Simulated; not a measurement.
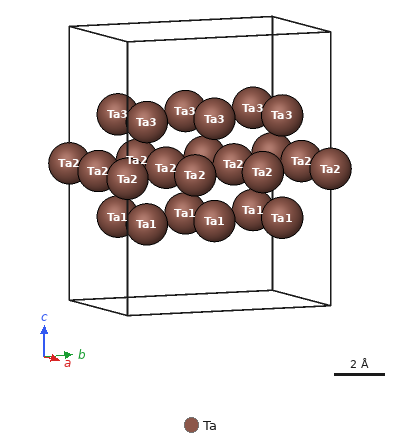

Fig. 1: The input geometry of run A (spheres-only view of the 2 × 3 repeat of the cell, with the vacuum cut short, seen slightly off an axis; atoms are numbered from 1 in the order of the input).

# Mending a single-point calculation on Ta

System: Ta (slab, 3 atoms in the cell).
Method of run A: DFT, PBE, plane waves, PAW, PAW set soft_1.

The structure derives from an entry of the Crystallography Open Database. Text and figures count atoms from 1; the logs count them from 0 in places.

## Input, run A
```yaml
crystal:
  lattice:
    - [2.9861803522, 0.0, 0.0]
    - [0.0, 2.9861803522, 0.0]
    - [0.0, 0.0, 19.6753827814]
  atoms:
    - { symbol: Ta, position: [0.5, 0.5, 0.2032997296] }
    - { symbol: Ta, position: [0.0, 0.0, 0.3094166864] }
    - { symbol: Ta, position: [0.5, 0.5, 0.4155132773] }
basis:
  ecutwfc: 420
kpoints:
  mp_grid: { grid: [9, 9, 1] }
hamiltonian:
  xc: pbe
  pseudopotentials: { kind: paw, paw: { folder: soft_1 } }
scf:
  occupations: { method: gaussian, width: 0.1 }
  max_iter: 100
output:
  forces: true
  eigenvalues: true
efield:
  axis: 3
  dipole_correction: true
  ramp_width: 0.04
ecutwfc: 400
```

Command:
```bash
dft run input.yaml --threads 1 --pin off --max-ram 3072MiB --backend cpu --events-out ev --progress --plain --runs-dir out
```

Hardware: 1 thread of Arm Neoverse V1, 24 GiB of memory available, shared host.

## Output (run A)
```
Error: YAML parse error: error: line 27 column 1: unknown field `ecutwfc`, expected one of crystal, accuracy, basis, kpoints, hamiltonian, magnetization, projection, total_charge, correlation, batch, efield, external_charges, scf, relax, neb, saddle, md, ramp, phonons, dielectric, real_time, elastic, magnetic_configurations, gw, evaluate, workflow, output, checkpoint, execution
  --> <input>:27:1
   |
25 |   dipole_correction: true
26 |   ramp_width: 0.04
27 | ecutwfc: 400
   | ^ unknown field `ecutwfc`, expected one of crystal, accuracy, basis, kpoints, hamiltonian, magnetization, projection, total_charge, correlation, batch, efield, external_charges, scf, relax, neb, saddle, md, ramp, phonons, dielectric, real_time, elastic, magnetic_configurations, gw, evaluate, workflow, output, checkpoint, execution
```

> What went wrong, and how is the input to be mended?

A setting was made wrong on purpose: a key of the basis section typed at the top level (`ecutwfc`). The program refused the input: “YAML parse error: error: line 27 column 1: unknown field `ecutwfc`, expected one of crystal, accuracy, basis, kpoints, hamiltonian, magnetization, projection, total_charge, correlation, batch, efield, external_charges, scf, relax, neb, saddle, md, ramp, phonons, dielectric, real_time, elastic, magnetic_configurations, …”

A run of the same system that converges differs from this input as follows (lines with − go, lines with + come):
```diff
-  max_iter: 100
-ecutwfc: 400
```

## Output, shortened to warnings, some set-up lines, iterations and results (run B)
```
Basis set: ecut = 420 eV, 3317 PW (Γ), exchange–correlation on 40×40×270 points (8 copies of the dense FFT grid, shifted against one another)
Symmetry: 8 space group operations
k-points: 15 of 81
Initial density: superposition of atomic densities (neutral atoms: chi_scale 0, normalization atom)
[...]
SCF iter   1: F=—  HF=-29798.560425 eV  |F-HF|=—  |Δ(HF+E_count)|=         —  Δρ=4.06e-2  dr2=2.51e1  ethr=3.10e-3  p=0.000 e·Å  D=2.64e-6 V/Å  ΔV_dip=-0.00 eV  …
SCF iter   2: F=—  HF=-29796.156074 eV  |F-HF|=—  |Δ(HF+E_count)|=    2.40e0  Δρ=2.30e-2  dr2=1.26e0  ethr=3.10e-3  p=0.000 e·Å  D=3.26e-4 V/Å  ΔV_dip=-0.01 eV  …
SCF iter   3: F=—  HF=-29796.254635 eV  |F-HF|=—  |Δ(HF+E_count)|=   9.86e-2  Δρ=6.68e-3  dr2=1.87e-1  ethr=3.10e-3  p=0.000 e·Å  D=1.62e-4 V/Å  ΔV_dip=-0.00 eV  …
SCF iter   4: F=—  HF=-29796.217570 eV  |F-HF|=—  |Δ(HF+E_count)|=   3.71e-2  Δρ=1.76e-3  dr2=7.92e-3  ethr=4.80e-4  p=0.000 e·Å  D=1.66e-4 V/Å  ΔV_dip=-0.00 eV  …
SCF iter   5: F=—  HF=-29796.218994 eV  |F-HF|=—  |Δ(HF+E_count)|=   1.42e-3  Δρ=3.92e-4  dr2=4.30e-4  ethr=2.03e-5  p=0.000 e·Å  D=2.14e-5 V/Å  ΔV_dip=-0.00 eV  …
SCF iter   6: F=—  HF=-29796.219100 eV  |F-HF|=—  |Δ(HF+E_count)|=   1.06e-4  Δρ=8.11e-5  dr2=1.13e-5  ethr=1.10e-6  p=0.000 e·Å  D=5.68e-5 V/Å  ΔV_dip=-0.00 eV  …
SCF iter   7: F=—  HF=-29796.219166 eV  |F-HF|=—  |Δ(HF+E_count)|=   6.60e-5  Δρ=2.04e-5  dr2=1.52e-6  ethr=2.89e-8  p=0.000 e·Å  D=1.57e-5 V/Å  ΔV_dip=-0.00 eV  …
SCF iter   8: F=—  HF=-29796.219167 eV  |F-HF|=—  |Δ(HF+E_count)|=   4.89e-7  Δρ=7.62e-6  dr2=2.18e-7  ethr=3.89e-9  p=0.000 e·Å  D=3.35e-5 V/Å  ΔV_dip=-0.00 eV  …
SCF iter   9: F=-29796.219167 eV  HF=-29796.219167 eV  |F-HF|=1.91e-9  |Δ(HF+E_count)|=   5.25e-8  Δρ=2.44e-6  dr2=1.56e-8  ethr=2.56e-10  p=0.000 e·Å  D=2.51e-5 V/Å  …
SCF 1 converged in 9 iterations: F = -29796.219167 eV  dr2 = 1.56e-8
SCF converged after 9 iterations
Free energy (F): -29796.219167 eV
Harris-Foulkes:  -29796.219167 eV  (|F-HF|=1.91e-9)
Internal energy: -29796.199599 eV  (E = F + TS)
E sigma→0 (E₀):  -29796.209383 eV
Entropy (-TS):   -0.019567 eV (-6.522 meV/atom)
Fermi energy:    2.941483 eV
Dipole field:    D = 0.000044 V/Å  (p = 0.000043 e·Å, saw-weighted, corrected)
Work function:   Φ+ = 4.5921 eV   Φ− = 4.5930 eV
Levels:          The Fermi level and band energies are counted from a zero that moves with the ramp; work functions are not
--- Per-component energies (eV) ---
  E_band       = -948.229807
  E_kinetic    = 1168.056327
  E_local      = -25887.877057  (includes V_loc(G=0)·N_el)
  E_nonlocal   = -33.402326
  E_hartree    = 12402.610276
  E_xc         = -957.022265
  E_vxc        = -691.914425  (∫ρ·V_xc dr)
  E_paw        = -24913.132043  (= ΣΔE_a)
  E_vpaw       = -308.299644  (= ΣTr[D̂ρ^β])
  E_aug_tail   = 0.000275  (compensation charges beyond the density's cutoff)
  E_efield     = 0.000000  (sawtooth field / dipole correction)
  E_vefield    = -0.000000  (∫n·V_field dr)
  E_ewald      = 8424.567213
  E_smearing   = -0.019567  (= −TS)
  E_closure    = 0.000000  (closes the sum)
  Σ components = -29796.219167   (vs F -29796.219167, Δ=0.00e0)
--- Forces (eV/Å), atoms counted from 1 ---
  atom   1  Ta     0.00000000     0.00000000     0.02322362
  atom   2  Ta     0.00000000     0.00000000    -0.00160895
  atom   3  Ta     0.00000000     0.00000000    -0.02164183
  max |Σ_I F_I| component: 2.72e-5 eV/Å
```

## The two runs side by side

| quantity | run A | run B |
| --- | --- | --- |
| outcome | refused | converged |
| free energy per atom (eV) | – | −9932.0731 |
| gap on the mesh (eV) | – | 0.00 |
| work function (eV) | – | 4.59 |
| largest force (eV/Å) | – | 0.023 |
| SCF iterations | – | 9 |
| irreducible k-points | – | 15 |
| plane waves at Γ | – | 3317 |

Notes on run B: Spin–orbit coupling is left out, which matters for Ta.
